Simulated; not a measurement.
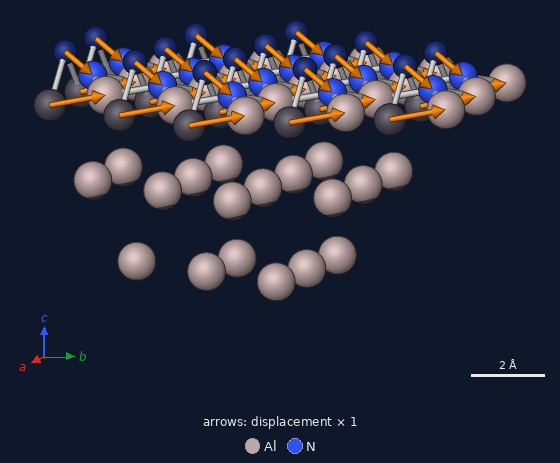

A constrained relaxation of a slab of composition Al9N (cut from the P6_3/mmc phase). The starting structure is drawn faded, the final one solid; orange arrows show the displacements, at their true length.

The picture is a ball-and-stick view of the atoms within 5.8 Å of the atom that moves most (axes of the 3 × 2 repeat of the cell, outlined in the plane, without the vacuum), seen slightly off an axis.

Case: N put at a bridge Al-Al site. The slab is the (0 0 1) face of Al with N on it. 4 atoms are held fixed.

Theory: DFT PBEsol, scalar-relativistic, plane waves, PAW. Settings: plane-wave cutoff 420 eV; k-point mesh 12 × 12 × 1; occupations gaussian; smearing width 0.1 eV; no spin polarisation; dipole correction; atoms relaxed in a fixed cell; force threshold 0.03 eV/Å; at most 70 steps.

**Which element moves most?**

Aluminium: up to 1.65 Å, against 1.01 Å for nitrogen.

**What happened in the run?**

The energy falls by 2.537 eV per cell of the calculation in 17 accepted moves (19 points after the start). The largest force component left free by the constraints goes from 2.8 to 0.011 eV/Å. The line search rejected the trial step at point 5 of the run, counted from 0. 1 step only repeated the SCF at the same geometry. The largest move is that of an Al atom, 1.65 Å at 78° to the normal (+c side). Largest moves by element: Al 1.65 Å, N 1.01 Å. The lattice vectors keep their values. Some distances before and after: Al–N 2.779 → 1.672 Å, Al–N 1.924 → 1.672 Å. New near contacts form: Al–N (2.78 → 1.67 Å). Among the angles between lasting bonds that change: Al–N–Al 95.0° → 116.1°, N–Al–N 95.0° → 116.1°. The run took 5.6 min on 1 thread of Intel(R) Xeon(R) 6975P-C (Granite Rapids), with other jobs on the host, peak memory 0.61 GiB.

Limits of the set-up: the periodic images lie only 2.8 Å apart, so the values are limited by the cell's size.
